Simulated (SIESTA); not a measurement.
**HfO2: 7 runs along one coordinate**

System: HfO2 (12 atoms in the cell).
Method: Kohn-Sham DFT of a periodic cell, LDA, PseudoDojo 0.4 standard, converted to PSML, no spin polarisation (SIESTA 5.4.2).

The 7 runs differ only in the geometry, by an even scaling of the cell at fixed fractional positions. The structure derives from a Materials Project entry.

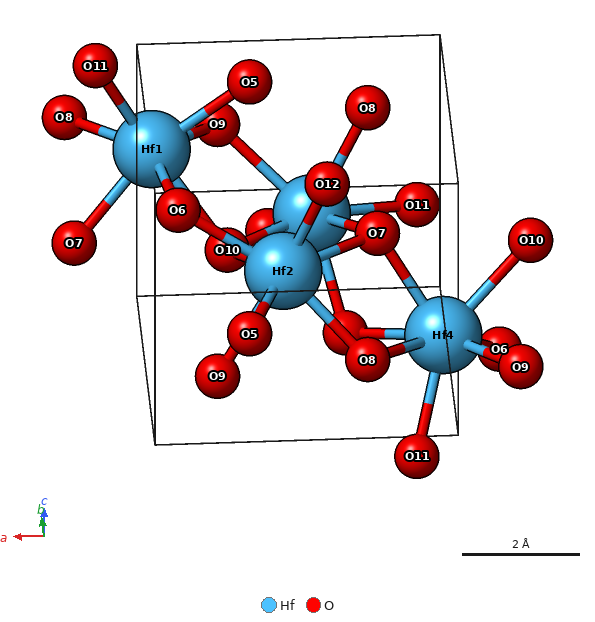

Figure 1. The structure of run 4 (ball-and-stick view of the cell of the calculation, seen at an oblique angle; bonded neighbours outside the cell are drawn too; atoms are numbered from 1 in the order of the input). An atom can appear more than once, as a periodic image.

## Input of run 4
```
SystemName                      HfO2
SystemLabel                     HfO2
NumberOfSpecies                 2
NumberOfAtoms                   12
%block ChemicalSpeciesLabel
  1  72 Hf
  2   8 O
%endblock ChemicalSpeciesLabel

LatticeConstant                 1.0 Ang
%block LatticeVectors
     5.2194633600     0.0000000000     0.0000000000
     0.0000000000     5.0047636900     0.0000000000
     0.0000000000     0.0000000000     5.0326850500
%endblock LatticeVectors
AtomicCoordinatesFormat         Fractional
%block AtomicCoordinatesAndAtomicSpecies
     0.9669940000     0.7325208200     0.7414403500  1  Hf
     0.5330060000     0.7325208200     0.2414403500  1  Hf
     0.4669940000     0.2674791800     0.7414403500  1  Hf
     0.0330060000     0.2674791800     0.2414403500  1  Hf
     0.6321274500     0.9286454000     0.8792672600  2  O
     0.8678725500     0.9286454000     0.3792672600  2  O
     0.2339485200     0.5398830500     0.4922923900  2  O
     0.2660514800     0.5398830500     0.9922923900  2  O
     0.7660514800     0.4601169500     0.9922923900  2  O
     0.7339485200     0.4601169500     0.4922923900  2  O
     0.1321274500     0.0713546000     0.8792672600  2  O
     0.3678725500     0.0713546000     0.3792672600  2  O
%endblock AtomicCoordinatesAndAtomicSpecies

%block kgrid.MonkhorstPack
    4   0   0  0.0
    0   4   0  0.0
    0   0   4  0.0
%endblock kgrid.MonkhorstPack
XC.Functional                   LDA
XC.Authors                      PW92
PAO.BasisSize                   DZP
PAO.EnergyShift                 0.003 Ry
Mesh.Cutoff                     800 Ry
OccupationFunction              FD
ElectronicTemperature           0.05 eV
MaxSCFIterations                120
SCF.MustConverge                false
SCF.Mixer.Method                Pulay
SCF.Mixer.Weight                0.25
SCF.Mixer.History               8
SCF.DM.Tolerance                5.0e-05
SCF.H.Tolerance                 1.0e-03 eV
WriteForces                     true
Charge.Mulliken                 end
%block PAO.Basis
  Hf 5
  n=5 0 2
    3.241 0.000
  n=6 0 2
    8.098 0.000
  n=5 1 2
    3.929 0.000
  n=6 1 1
    8.098
  n=5 2 2
    7.811 0.000
%endblock PAO.Basis
```

Command:
```bash
siesta < HfO2.fdf > HfO2.out 2>&1
```

Run 3 differs from it as follows:
```diff
-     5.2194633600     0.0000000000     0.0000000000
-     0.0000000000     5.0047636900     0.0000000000
-     0.0000000000     0.0000000000     5.0326850500
+     5.1844323491     0.0000000000     0.0000000000
+     0.0000000000     4.9711736599     0.0000000000
+     0.0000000000     0.0000000000     4.9989076225
```

## Results, with one run withheld

```tsv
run	volume per atom (Å³)	free energy per atom, from the lowest run given (meV)	pressure (GPa)	gap on the mesh (eV)
1	10.298	20.54	14.67	4.37
2	10.517	5.21	7.88	4.30
3	10.736	?	?	?
4	10.955	0.00	−3.64	4.16
5	11.175	8.40	−8.54	4.09
6	11.394	23.17	−12.95	4.02
7	11.613	43.64	−16.90	3.95
```

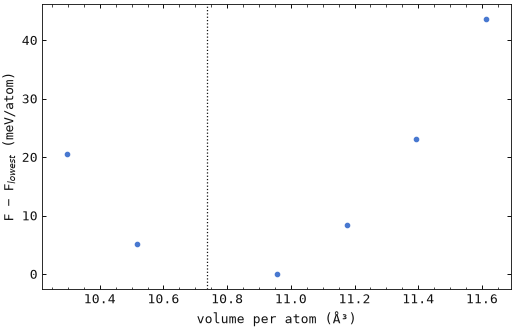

Figure 2. Free energy per atom of the runs given; the dotted line marks run 3.

Estimate the energy of run 3 from the others.

A cubic polynomial in V^(−2/3) (the Birch–Murnaghan form), fitted to the 6 runs given, misses them by at most 0.02 meV per atom. With x = V^(−2/3) − 0.20248 Å⁻², it reads F = 0.47823 − 2091 x + 4.9465e+05 x² + 3.5203e+05 x³ (meV per atom). At run 3 it gives −1.33 meV per atom, and the run itself gives −1.34. The slope of the fit gives a pressure −dF/dV of 1.81 GPa there, and the run prints 1.82 GPa. The fit has its minimum at 10.806 Å³ per atom, where V d²F/dV² gives 274 GPa. Cell shape and fractional positions are held, so this is the stiffness under even scaling; the relaxed bulk modulus wasn't computed. The gap on the mesh goes, without turning, from 4.37 eV in run 1 to 3.95 eV in run 7; run 3 has 4.23 eV. These are gaps of this functional on this mesh, which can miss the band edges; they aren't the measured gap.

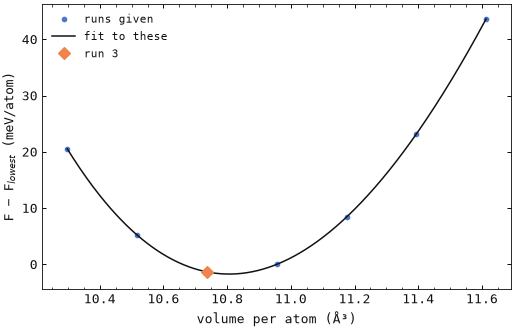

Figure 3. The fit and the withheld run.

## Some lines of the output (run 3)
```
[...]
outcell: Cell volume (Ang**3)        :    128.8354
stepf: Fermi-Dirac step function
siesta: Etot    =     -9731.360476
siesta: FreeEng =     -9731.360476
        iscf     Eharris(eV)        E_KS(eV)     FreeEng(eV)     dDmax    Ef(eV) dHmax(eV)
siesta: E_KS(eV) =            -9760.1518
siesta: E_KS - E_eggbox =     -9760.1518
siesta: Etot    =     -9760.151819
siesta: FreeEng =     -9760.151819
siesta:         Fermi =      -4.426238
siesta: Cell volume =        128.835414 Ang**3
    Orbital volume contribution        =           8.336090 eV
```

Notes: Points of doubt noted for this run: mulliken charges of long orbitals. Spin–orbit coupling is left out, which matters for Hf. With a small basis of atomic orbitals these values can differ much from converged plane-wave results.

Run times: 7 timed runs behind this (LDA single point; inputs of 12 atoms) needed 2.8 to 3.4 min of wall time each (median 3.1 min), on one thread of Intel Xeon 6975P-C (Granite Rapids). Launch command of the longest: `siesta HfO2.fdf > HfO2.out 2>&1`. The hosts were shared, so the times are rough.
